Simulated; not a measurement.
HfO$_{2}$

```yaml
crystal:
  lattice:
    - [2.50769, -2.50769, 0.00000]
    - [2.50769, 2.50769, 0.00000]
    - [0.00000, 0.00000, 5.26615]
  atoms:
    - { symbol: Hf, position: [0.00000, 0.00000, 0.00000] }
    - { symbol: Hf, position: [0.50000, 0.50000, 0.50000] }
    - { symbol: O, position: [0.00000, 0.50000, 0.25000] }
    - { symbol: O, position: [0.50000, 0.00000, 0.75000] }
    - { symbol: O, position: [0.50000, 0.00000, 0.25000] }
    - { symbol: O, position: [0.00000, 0.50000, 0.75000] }
```

Space group I4/mmm.

All numbers below come from an electronic-structure code, DFT PBE, scalar-relativistic, plane waves, PAW.

In a PAW calculation such maps are meaningful between the atoms, not at the nuclei.

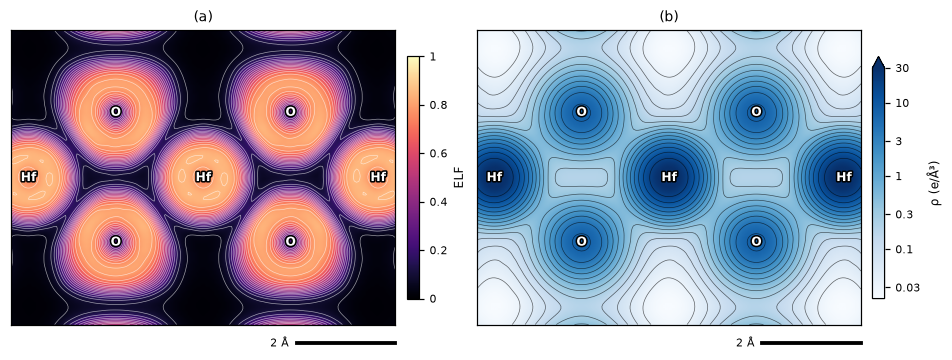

Figure 1. (a) electron localisation function; (b) valence electron density on the (100) plane of the conventional cell.

**Describe what can be read from this map.**

Atoms in the plane: Hf and O.
Hf–O (2.21 Å): the density is about 0.55 e/Å³ at the midpoint; the ELF peaks at about 0.85 in the valence shell of O, 0.6 Å from its nucleus, and drops to about 0.15 between the two atoms: no localised pair shows between them.
Between the atoms the lowest density in this plane is 0.02 e/Å³.
The features right at Hf lie inside the PAW spheres, where the map follows smoothed inner orbitals and isn't to be read closely.

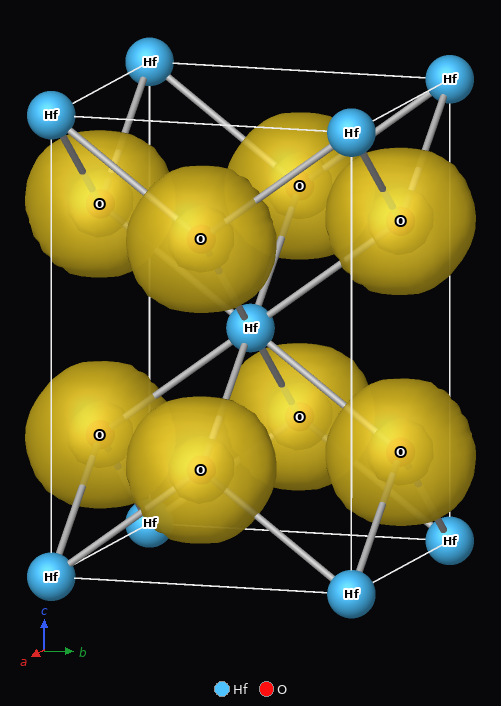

Figure 2. Isosurface of the ELF at 0.7 (yellow), seen slightly off an axis. Only the valence region is drawn (cores and ρ < 0.01 e/Å³ removed). Sticks mark near contacts.

**What do the ELF domains correspond to?**

The surface consists of four regions wrapped around O (the valence shell of each), counted in one cell of 6 atoms. Regions shared between cells count once.

**Does the calculation make it a metal, or give it a gap?**

It is gapped, with a Kohn–Sham gap of 3.3 eV on the k-point mesh, an upper bound to the gap of this method.

The PBE single point behind this (3 atoms in its input) took 3.6 s of wall time on one thread of Intel Xeon Platinum 8259CL (Skylake/Cascade Lake), with a peak memory of 0.4 GiB. Launch command: `dft run input.yaml --threads 1 --pin off --max-ram 2560MiB --backend cpu --events-out ev --progress --plain --runs-dir out`. The host was shared with other jobs. The program was a development build.
